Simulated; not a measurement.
## Band-structure calculation, with input and output: CdSe (part 2 of 2)

Continued. System: CdSe (4 atoms in the cell). Method: DFT, HSE06, plane waves, PAW, no spin polarisation; cutoff 420 eV, 6×6×4 k-mesh, fixed occupations. The structure derives from an entry of the Crystallography Open Database. The geometry comes from this level: r2SCAN (a point of a series of strains). It belongs to a series of runs on one base structure; here: uniaxial_y strain +3.5%.

## File bands.tsv
```
# k_distance	band_0	band_1	band_2	band_3	band_4	band_5	band_6	band_7	band_8	band_9	band_10	band_11	band_12	band_13	band_14	band_15	band_16	band_17	band_18	band_19	band_20	band_21	band_22	band_23	band_24	band_25	band_26	band_27	band_28	band_29	band_30	band_31	band_32	band_33	band_34	band_35	band_36	band_37	band_38	band_39	band_40
# fermi_ev = 6.110985
# lock_threshold_ev = 1e-6
# [0, 0, 0] at k_distance = 0.000000
# [0.5, 0, 0] at k_distance = 0.828796
# [0.3333333333, 0.3333333333, 0] at k_distance = 1.299212
# [0, 0, 0.5] at k_distance = 2.339522
# [0.5, 0, 0.5] at k_distance = 3.168318
# [0.3333333333, 0.3333333333, 0.5] at k_distance = 3.638734
# levels_relative_to = fermi_ev
# free_energy_ev = -27460.250300
# largest_residual_norms_ev = 4.656e-5 4.170e-5 6.661e-5 6.665e-5 6.479e-5 6.732e-5 6.493e-5 6.690e-5 8.997e-5 9.030e-5 7.748e-5 7.750e-5 1.204e-4 1.323e-4 9.589e-5 8.334e-5 1.247e-4 8.396e-5 4.510e-4 4.515e-4 1.346e-3 1.497e-3 1.583e-3 1.586e-3 1.604e-3 1.607e-3 1.235e-3 1.236e-3 1.422e-3 1.423e-3 6.683e-4 8.069e-4 7.923e-4 7.675e-4 8.428e-4 8.173e-4 9.039e-4 1.089e-3 1.119e-3 1.120e-3 1.106e-3
0.000000	-106.702346	-106.702345	-66.433022	-66.432937	-66.432790	-66.432776	-66.426429	-66.426420	-50.167716	-50.167689	-50.165897	-50.165863	-50.164178	-50.164156	-50.160630	-50.160612	-50.158321	-50.158309	-13.388346	-13.025552	-9.046351	-9.045497	-9.040035	-8.989700	-8.982008	-8.765821	-8.764932	-8.713538	-8.712936	-8.421300	-4.307245	-0.915942	-0.724700	-0.120443	-0.035985	0.000000	1.415402	2.921848	6.638437	6.920103	7.287634
0.828796	-106.702365	-106.702360	-66.433013	-66.432977	-66.432698	-66.432689	-66.426421	-66.426330	-50.167756	-50.167741	-50.165911	-50.165902	-50.164161	-50.164134	-50.160670	-50.160665	-50.158286	-50.158257	-13.039793	-12.924731	-8.973180	-8.967830	-8.858076	-8.849373	-8.828216	-8.780543	-8.729768	-8.692379	-8.464486	-8.324039	-4.174647	-3.572339	-2.584960	-1.929357	-1.247076	-0.832812	3.972846	4.025987	5.620649	7.194354	7.331544
1.299212	-106.702378	-106.702351	-66.433071	-66.432914	-66.432705	-66.432684	-66.426408	-66.426300	-50.167759	-50.167747	-50.165926	-50.165921	-50.164159	-50.164131	-50.160657	-50.160655	-50.158302	-50.158255	-12.961207	-12.959693	-8.985760	-8.897143	-8.894881	-8.855147	-8.771735	-8.770431	-8.758807	-8.716850	-8.337963	-8.332269	-3.783669	-3.743402	-2.997309	-1.843393	-1.823589	-1.649149	5.193515	5.612893	5.656367	7.762020	7.881369
2.339522	-106.702374	-106.702374	-66.432995	-66.432995	-66.432795	-66.432795	-66.426440	-66.426440	-50.167705	-50.167705	-50.165884	-50.165884	-50.164171	-50.164171	-50.160626	-50.160626	-50.158318	-50.158318	-13.202685	-13.202685	-9.021793	-9.021793	-9.014839	-9.014839	-8.842066	-8.842066	-8.735897	-8.735897	-8.735512	-8.735512	-2.597175	-2.597175	-0.535493	-0.535493	-0.374466	-0.374466	3.116955	3.116955	6.730626	6.730626	7.098498
3.168318	-106.702371	-106.702371	-66.432988	-66.432988	-66.432709	-66.432709	-66.426384	-66.426384	-50.167748	-50.167748	-50.165907	-50.165907	-50.164150	-50.164150	-50.160669	-50.160669	-50.158269	-50.158269	-12.974100	-12.974100	-8.949677	-8.949677	-8.908853	-8.908853	-8.782850	-8.782850	-8.716714	-8.716714	-8.408172	-8.408172	-4.181833	-4.181833	-1.427506	-1.427506	-1.281325	-1.281325	3.790359	3.790359	5.715905	5.715905	8.579699
3.638734	-106.702350	-106.702350	-66.432978	-66.432978	-66.432698	-66.432698	-66.426345	-66.426345	-50.167752	-50.167752	-50.165923	-50.165923	-50.164141	-50.164141	-50.160657	-50.160657	-50.158275	-50.158275	-12.951919	-12.951919	-8.927992	-8.927992	-8.907808	-8.907808	-8.762836	-8.762836	-8.752795	-8.752795	-8.331508	-8.331508	-4.105434	-4.105434	-2.392263	-2.392263	-1.051979	-1.051979	4.696175	4.696175	6.728525	6.728525	7.039604
```

## File rho_z.tsv
```
# z_ang	rho[e/angstrom^3]
# format = dft-planar-average/11
# lattice	4.340718439	0.000000000	0.000000000
# lattice	-2.170359219	3.889615722	0.000000000
# lattice	0.000000000	0.000000000	7.076664869
# sites	4
# site	48	0.000000000	2.586229558	0.019854198
# site	48	2.170359219	1.303386165	3.558186632
# site	34	0.000000000	2.633337785	2.704661777
# site	34	2.170359219	1.256277938	6.242994211
0.000000	1.346310e0
0.147431	1.234222e0
0.294861	9.643699e-1
0.442292	6.441736e-1
0.589722	3.747539e-1
0.737153	2.017933e-1
0.884583	1.137124e-1
1.032014	7.603793e-2
1.179444	6.252832e-2
1.326875	6.192116e-2
1.474305	7.023056e-2
1.621736	8.674240e-2
1.769166	1.119905e-1
1.916597	1.476090e-1
2.064027	2.087027e-1
2.211458	3.328749e-1
2.358888	5.750087e-1
2.506319	9.324026e-1
2.653749	1.226520e0
2.801180	1.246638e0
2.948610	1.077990e0
3.096041	9.958230e-1
3.243471	1.099190e0
3.390902	1.271069e0
3.538332	1.346310e0
3.685763	1.234222e0
3.833193	9.643699e-1
3.980624	6.441736e-1
4.128055	3.747539e-1
4.275485	2.017933e-1
4.422916	1.137124e-1
4.570346	7.603793e-2
4.717777	6.252832e-2
4.865207	6.192116e-2
5.012638	7.023056e-2
5.160068	8.674240e-2
5.307499	1.119905e-1
5.454929	1.476090e-1
5.602360	2.087027e-1
5.749790	3.328749e-1
5.897221	5.750087e-1
6.044651	9.324026e-1
6.192082	1.226520e0
6.339512	1.246638e0
6.486943	1.077990e0
6.634373	9.958230e-1
6.781804	1.099190e0
6.929234	1.271069e0
```

## File v_z.tsv
```
# z_ang	v_es[eV]	v_tot[eV]
# format = dft-planar-average/11
# xc	hse06
# density_cutoff_ev	1680
# datasets	Cd=:simpson_from_first_knot:soft:fock:shift=0	Se=:simpson_from_first_knot:soft:fock:shift=0
# lattice	4.340718439	0.000000000	0.000000000
# lattice	-2.170359219	3.889615722	0.000000000
# lattice	0.000000000	0.000000000	7.076664869
# sites	4
# site	48	0.000000000	2.586229558	0.019854198
# site	48	2.170359219	1.303386165	3.558186632
# site	34	0.000000000	2.633337785	2.704661777
# site	34	2.170359219	1.256277938	6.242994211
0.000000	2.608029e0	-6.474432e0
0.147431	3.625827e0	-5.054080e0
0.294861	4.565673e0	-3.559560e0
0.442292	5.493060e0	-1.968941e0
0.589722	6.489606e0	-2.457291e-1
0.737153	7.578306e0	1.577465e0
0.884583	8.702229e0	3.364468e0
1.032014	9.671402e0	4.772713e0
1.179444	1.030087e1	5.426332e0
1.326875	1.062939e1	5.625775e0
1.474305	1.070991e1	5.642907e0
1.621736	1.050670e1	5.288667e0
1.769166	9.873697e0	4.294630e0
1.916597	8.793876e0	2.731420e0
2.064027	7.680478e0	1.125351e0
2.211458	6.821016e0	-2.430887e-1
2.358888	6.147752e0	-1.420961e0
2.506319	5.455821e0	-2.601987e0
2.653749	4.568421e0	-3.945350e0
2.801180	3.561042e0	-5.344100e0
2.948610	2.644143e0	-6.533620e0
3.096041	1.959673e0	-7.369736e0
3.243471	1.629674e0	-7.742631e0
3.390902	1.830493e0	-7.476570e0
3.538332	2.608029e0	-6.474432e0
3.685763	3.625827e0	-5.054080e0
3.833193	4.565673e0	-3.559560e0
3.980624	5.493060e0	-1.968941e0
4.128055	6.489606e0	-2.457291e-1
4.275485	7.578306e0	1.577465e0
4.422916	8.702229e0	3.364468e0
4.570346	9.671402e0	4.772713e0
4.717777	1.030087e1	5.426332e0
4.865207	1.062939e1	5.625775e0
5.012638	1.070991e1	5.642907e0
5.160068	1.050670e1	5.288667e0
5.307499	9.873697e0	4.294630e0
5.454929	8.793876e0	2.731420e0
5.602360	7.680478e0	1.125351e0
5.749790	6.821016e0	-2.430887e-1
5.897221	6.147752e0	-1.420961e0
6.044651	5.455821e0	-2.601987e0
6.192082	4.568421e0	-3.945350e0
6.339512	3.561042e0	-5.344100e0
6.486943	2.644143e0	-6.533620e0
6.634373	1.959673e0	-7.369736e0
6.781804	1.629674e0	-7.742631e0
6.929234	1.830493e0	-7.476570e0
```

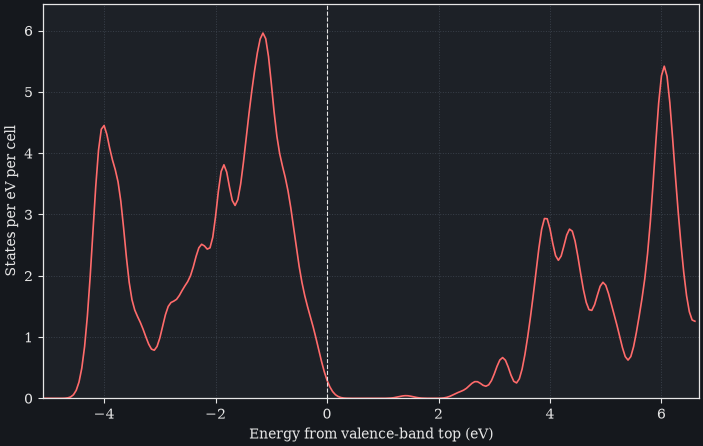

Figure 1. Density of states (the curve is built from the levels of the k mesh with Gaussians 0.3 eV wide, which also blur the band edges), with energies from the valence-band top. There is a gap of 1.42 eV on the k-point mesh. Small ripples come from the finite k-point mesh.

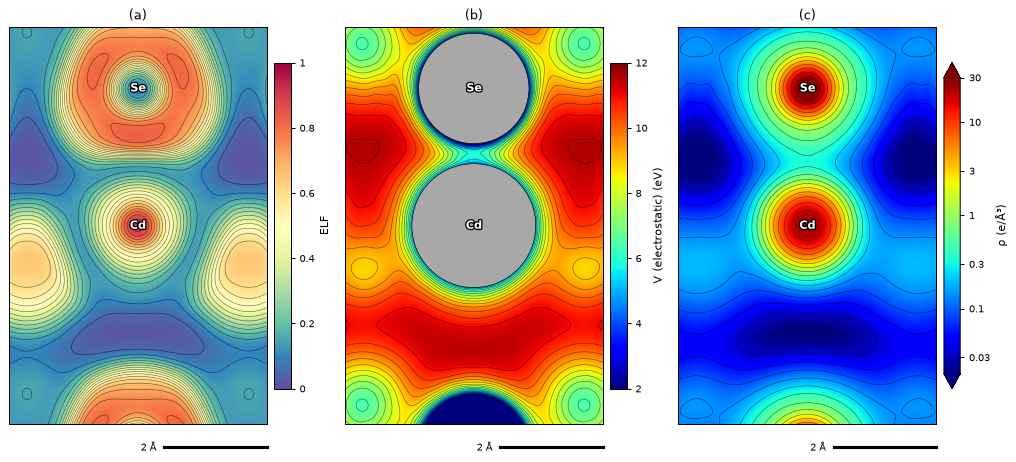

Figure 2. (a) ELF; (b) electrostatic potential (local pseudopotential plus Hartree) felt by an electron; (c) valence charge density (pseudo) on the (010) plane of the conventional cell. Grey discs, where drawn, cover atomic cores. Cd–Se (2.69 Å): ρ at the midpoint is about 0.37 e/Å³; the ELF peaks at about 0.80 in the valence shell of Se, 0.9 Å from its nucleus, and drops to about 0.15 between the two atoms. Away from the nuclei the density in this plane falls to 0.02 e/Å³ at its lowest. The strong features right at Cd lie inside the PAW spheres (semicore, d or f shells) and say nothing about bonding. Outside the cores the potential energy rises away from the atoms and is highest about 2.4 Å from the nearest atoms; outside the discs it spans about 9 eV, and its zero is arbitrary. The plotted fields are those of the smooth pseudo-waves, so they aren't physical inside the PAW spheres.

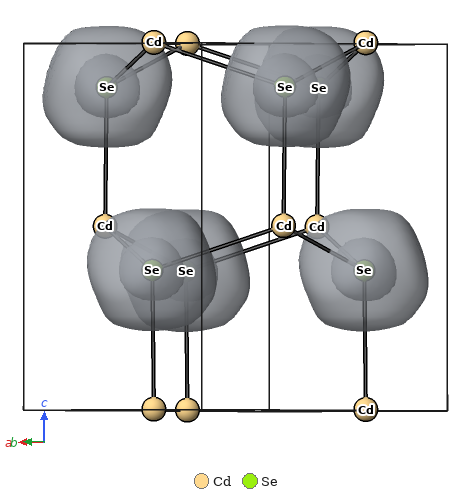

Figure 3. Isosurface of the ELF at 0.7 (grey), seen at an oblique angle. Core shells and regions of very low density are left out. Sticks mark near contacts. The outline is the cell set on symmetry axes. Values along some short contacts: Cd–Se (2.68 Å): the ELF peaks at about 0.85 in the valence shell of Se, 0.9 Å from its nucleus, and drops to about 0.15 between the two atoms.

The run was set up as follows.

## Input file
```yaml
crystal:
  lattice:
    - [4.3407184386, 0.0, 0.0]
    - [-2.1703592193, 3.8896157221, 0.0]
    - [0.0, 0.0, 7.0766648688]
  atoms:
    - { symbol: Cd, position: [0.3324530933, 0.6649061867, 0.0028055868] }
    - { symbol: Cd, position: [0.6675469067, 0.3350938133, 0.5028055868] }
    - { symbol: Se, position: [0.3385087336, 0.6770174672, 0.3821944132] }
    - { symbol: Se, position: [0.6614912664, 0.3229825328, 0.8821944132] }
kpoints:
  mp_grid: { grid: [6, 6, 4] }
  band_path:
    path:
      - [0.0, 0.0, 0.0]
      - [0.5, 0.0, 0.0]
      - [0.3333333333, 0.3333333333, 0.0]
      - [0.0, 0.0, 0.5]
      - [0.5, 0.0, 0.5]
      - [0.3333333333, 0.3333333333, 0.5]
    npoints: 1
hamiltonian:
  xc: hse06
scf:
  occupations: { method: fixed }
  n_extra_bands: 5
output:
  forces: true
  stress: true
  eigenvalues: true
  write_density: true
  write_potential: true
  elf: true
  volumetric_format: npy
```

Launch command:
```bash
dft run input.yaml --threads 4 --pin off --max-ram 4608MiB --backend cpu --events-out ev --progress --plain --runs-dir out
```

## Summary

| quantity | value |
| --- | --- |
| outcome | converged |
| space group (tolerance 0.01 Å) | Cmc2₁ (36) |
| electrons treated | 72 |
| free energy | −27460.2503 eV |
| Fermi energy | 6.111 eV |
| gap on the k-point mesh | 1.42 eV |
| pressure | −1.40 GPa |
| largest force (length of the vector) | 0.006 eV/Å |
| hardware | 4 threads of Arm Neoverse V2, 24 GiB of memory available, shared host |
| wall time | 2.4 min (CPU time 8.8 min) |
| peak memory | 4.1 GiB |

## Remarks

The program warns: the exchange loop's threshold is looser than advised for the stress; the SCF threshold is looser than advised for the printed stress.
